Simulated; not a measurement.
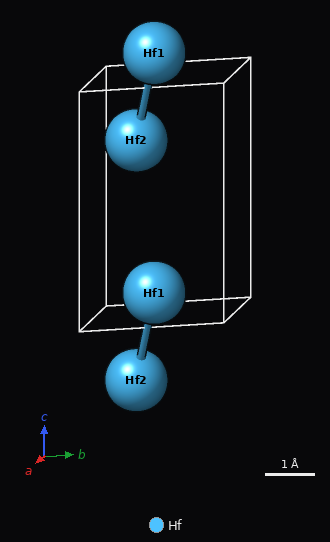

The structure as given in the input (ball-and-stick view of the cell of the calculation, seen slightly off an axis; atoms are numbered from 1 in the order of the input). An atom can appear more than once, as a periodic image.

# Hf: one change and its effect

System: Hf (2 atoms in the cell).
Method of the first run: DFT PBEsol, scalar-relativistic, plane waves, PAW, no spin polarisation.

The structure derives from an entry of the Crystallography Open Database. Text and figures count atoms from 1; the logs count them from 0 in places.

The input, the first run:
```yaml
crystal:
  lattice:
    - [3.1966985242, 0.0, 0.0]
    - [-1.5983492621, 2.7684221302, 0.0]
    - [0.0, 0.0, 5.0578]
  atoms:
    - { symbol: Hf, position: [0.1763245387, 0.5517282517, 0.1610285104] }
    - { symbol: Hf, position: [0.6666666667, 0.3333333333, 0.75] }
basis:
  ecutwfc: 420
kpoints:
  mp_grid: { grid: [18, 18, 10] }
hamiltonian:
  xc: pbesol
scf:
  occupations: { method: gaussian, width: 0.15 }
output:
  forces: true
  stress: true
  eigenvalues: true
```

Launched with:
```bash
dft run input.yaml --threads 1 --pin off --max-ram 2560MiB --backend cpu --events-out ev --progress --plain --runs-dir out
```

Hardware: 1 thread of Arm Neoverse V2, 24 GiB of memory available, shared host.

Output, shortened to warnings, some set-up lines, iterations and results (the first run):
```
Basis set: ecut = 420 eV, 881 PW (Γ), exchange–correlation on 48×48×72 points (8 copies of the dense FFT grid, shifted against one another)
Symmetry: 2 space group operations
k-points: 1624 of 3240
Initial density: superposition of atomic densities (neutral atoms: chi_scale 0, normalization atom), corrected by the library's trained network
[...]
SCF iter   1: F=—  HF=-31195.208250 eV  |F-HF|=—  |Δ(HF+E_count)|=         —  Δρ=5.11e-3  dr2=7.95e-3  ethr=1.77e-3  ⟨swp⟩=4.9  Hψ=172580  notcnv=0
SCF iter   2: F=—  HF=-31195.207553 eV  |F-HF|=—  |Δ(HF+E_count)|=   6.97e-4  Δρ=3.07e-3  dr2=2.98e-3  ethr=1.53e-5  ⟨swp⟩=2.9  Hψ=107620  notcnv=0
SCF iter   3: F=—  HF=-31195.207393 eV  |F-HF|=—  |Δ(HF+E_count)|=   1.60e-4  Δρ=9.78e-4  dr2=4.21e-4  ethr=5.74e-6  ⟨swp⟩=2.0  Hψ=75048  notcnv=0
SCF iter   4: F=—  HF=-31195.206994 eV  |F-HF|=—  |Δ(HF+E_count)|=   4.00e-4  Δρ=3.90e-4  dr2=6.39e-5  ethr=8.11e-7  ⟨swp⟩=2.0  Hψ=92737  notcnv=0
SCF iter   5: F=—  HF=-31195.207010 eV  |F-HF|=—  |Δ(HF+E_count)|=   1.69e-5  Δρ=1.05e-4  dr2=6.03e-6  ethr=1.23e-7  ⟨swp⟩=2.6  Hψ=93309  notcnv=0
SCF iter   6: F=—  HF=-31195.207008 eV  |F-HF|=—  |Δ(HF+E_count)|=   2.19e-6  Δρ=2.49e-5  dr2=2.39e-7  ethr=1.16e-8  ⟨swp⟩=2.0  Hψ=78996  notcnv=0
SCF iter   7: F=—  HF=-31195.207008 eV  |F-HF|=—  |Δ(HF+E_count)|=   5.95e-8  Δρ=9.32e-6  dr2=3.88e-8  ethr=1.92e-10  ⟨swp⟩=9.1  Hψ=252247  notcnv=0
SCF iter   8: F=-31195.207008 eV  HF=-31195.207008 eV  |F-HF|=1.47e-9  |Δ(HF+E_count)|=   3.79e-8  Δρ=2.29e-6  dr2=2.88e-9  ethr=7.46e-11  ⟨swp⟩=5.3  Hψ=210870  notcnv=0
SCF 1 converged in 8 iterations: F = -31195.207008 eV  dr2 = 2.88e-9
SCF converged after 8 iterations
Free energy (F): -31195.207008 eV
Harris-Foulkes:  -31195.207008 eV  (|F-HF|=1.47e-9)
Internal energy: -31195.187602 eV  (E = F + TS)
E sigma→0 (E₀):  -31195.197305 eV
Entropy (-TS):   -0.019406 eV (-9.703 meV/atom)
Fermi energy:    19.548179 eV
--- Per-component energies (eV) ---
  E_band       = 62.179546
  E_kinetic    = 854.975411
  E_local      = -10700.390709  (includes V_loc(G=0)·N_el)
  E_nonlocal   = -2476.712969
  E_hartree    = 5041.977824
  E_xc         = -597.119570
  E_vxc        = -534.047157  (∫ρ·V_xc dr)
  E_paw        = -13616.188455  (= ΣΔE_a)
  E_vpaw       = 2834.397671  (= ΣTr[D̂ρ^β])
  E_aug_tail   = -0.000003  (compensation charges beyond the density's cutoff)
  E_ewald      = -9704.231315
  E_core_change = 2.502183  (= ΣΔE_core)
  E_smearing   = -0.019406  (= −TS)
  E_closure    = -0.000000  (closes the sum)
  Σ components = -31195.207008   (vs F -31195.207008, Δ=0.00e0)
--- Forces (eV/Å), atoms counted from 1 ---
  atom   1  Hf     0.98059116     0.67720454     3.51127844
  atom   2  Hf    -0.98059116    -0.67720454    -3.51127844
  max |Σ_I F_I| component: 0.00e0 eV/Å
--- Stress (GPa, compression-positive) ---
        3.751383       4.478664       6.256515
        4.478664      -4.949665       4.224274
        6.256516       4.224275      12.167032
  P = ⅓ Tr σ = 3.6563 GPa (36.563 kbar)
```

The input of the second run differs as follows (lines with − go, lines with + come):
```diff
-    - { symbol: Hf, position: [0.1763245387, 0.5517282517, 0.1610285104] }
+    - { symbol: Hf, position: [0.254828936, 0.6091974592, 0.25] }
```

What does this change do to the results?

With the same functional and potentials, the second run lies 391.7 meV per atom lower. The pressure goes from 3.66 to −3.92 GPa. The largest force goes from 3.708 to 0.438 eV/Å. The SCF takes 6 iterations against 8. The irreducible k-points go from 1624 to 984. On the same kind of shared host the second run took about 0.49 times as long.

Output, shortened to warnings, some set-up lines, iterations and results (the second run):
```
Basis set: ecut = 420 eV, 881 PW (Γ), exchange–correlation on 48×48×72 points (8 copies of the dense FFT grid, shifted against one another)
Symmetry: 4 space group operations
k-points: 984 of 3240
Initial density: superposition of atomic densities (neutral atoms: chi_scale 0, normalization atom), corrected by the library's trained network
[...]
SCF iter   1: F=—  HF=-31195.989976 eV  |F-HF|=—  |Δ(HF+E_count)|=         —  Δρ=3.04e-3  dr2=2.10e-3  ethr=1.77e-3  ⟨swp⟩=4.4  Hψ=103042  notcnv=0
SCF iter   2: F=—  HF=-31195.990373 eV  |F-HF|=—  |Δ(HF+E_count)|=   3.97e-4  Δρ=1.82e-3  dr2=7.95e-4  ethr=4.05e-6  ⟨swp⟩=2.3  Hψ=64120  notcnv=0
SCF iter   3: F=—  HF=-31195.990557 eV  |F-HF|=—  |Δ(HF+E_count)|=   1.84e-4  Δρ=6.44e-4  dr2=1.62e-4  ethr=1.53e-6  ⟨swp⟩=2.0  Hψ=44599  notcnv=0
SCF iter   4: F=—  HF=-31195.990480 eV  |F-HF|=—  |Δ(HF+E_count)|=   7.71e-5  Δρ=1.81e-4  dr2=1.09e-5  ethr=3.12e-7  ⟨swp⟩=2.0  Hψ=55939  notcnv=0
SCF iter   5: F=—  HF=-31195.990490 eV  |F-HF|=—  |Δ(HF+E_count)|=   1.02e-5  Δρ=3.72e-5  dr2=4.23e-7  ethr=2.09e-8  ⟨swp⟩=2.0  Hψ=53225  notcnv=0
SCF iter   6: F=-31195.990490 eV  HF=-31195.990490 eV  |F-HF|=3.11e-8  |Δ(HF+E_count)|=   3.22e-8  Δρ=1.39e-5  dr2=5.81e-8  ethr=1.92e-10  ⟨swp⟩=8.5  Hψ=166553  notcnv=0
SCF 1 converged in 6 iterations: F = -31195.990490 eV  dr2 = 5.81e-8
SCF converged after 6 iterations
Free energy (F): -31195.990490 eV
Harris-Foulkes:  -31195.990490 eV  (|F-HF|=3.11e-8)
Internal energy: -31195.968897 eV  (E = F + TS)
E sigma→0 (E₀):  -31195.979694 eV
Entropy (-TS):   -0.021593 eV (-10.796 meV/atom)
Fermi energy:    19.684311 eV
--- Per-component energies (eV) ---
  E_band       = 64.707856
  E_kinetic    = 848.701166
  E_local      = -10165.338985  (includes V_loc(G=0)·N_el)
  E_nonlocal   = -2477.499637
  E_hartree    = 4776.226012
  E_xc         = -595.260678
  E_vxc        = -531.600042  (∫ρ·V_xc dr)
  E_paw        = -13614.567820  (= ΣΔE_a)
  E_vpaw       = 2838.015947  (= ΣTr[D̂ρ^β])
  E_aug_tail   = -0.000003  (compensation charges beyond the density's cutoff)
  E_ewald      = -9970.731136
  E_core_change = 2.502183  (= ΣΔE_core)
  E_smearing   = -0.021593  (= −TS)
  E_closure    = 0.000000  (closes the sum)
  Σ components = -31195.990490   (vs F -31195.990490, Δ=0.00e0)
--- Forces (eV/Å), atoms counted from 1 ---
  atom   1  Hf     0.32887005     0.28964221    -0.00000000
  atom   2  Hf    -0.32887005    -0.28964221     0.00000000
  max |Σ_I F_I| component: 0.00e0 eV/Å
--- Stress (GPa, compression-positive) ---
       -2.865209       1.612448       0.000000
        1.612448      -5.580217      -0.000000
        0.000000      -0.000000      -3.303191
  P = ⅓ Tr σ = -3.9162 GPa (-39.162 kbar)
```

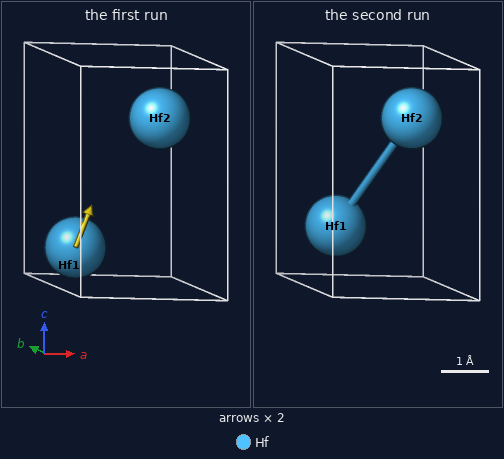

The two input geometries at one scale (ball-and-stick view of the cell of the calculation, seen slightly off an axis). The yellow arrows on the first give the shifts of the atoms relative to the cell, magnified 2 times. The atom that moves furthest is Hf1 (0.50 Å). The lattice vectors keep their values. Among the contacts that change: Hf1–Hf2 2.515 → 3.008 Å.

The two runs side by side:

```tsv
quantity	the first run	the second run
outcome	converged	converged
free energy per atom (eV)	−15597.6035	−15597.9952
energy per atom, smearing taken to zero (eV)	−15597.5987	−15597.9898
gap on the mesh (eV)	0.00	0.00
pressure (GPa)	3.66	−3.92
largest force (eV/Å)	3.708	0.438
SCF iterations	8	6
irreducible k-points	1624	984
plane waves at Γ	881	881
wall time (shared host)	98 s	48 s
```

For both runs: Spin–orbit coupling is left out, which matters for Hf.
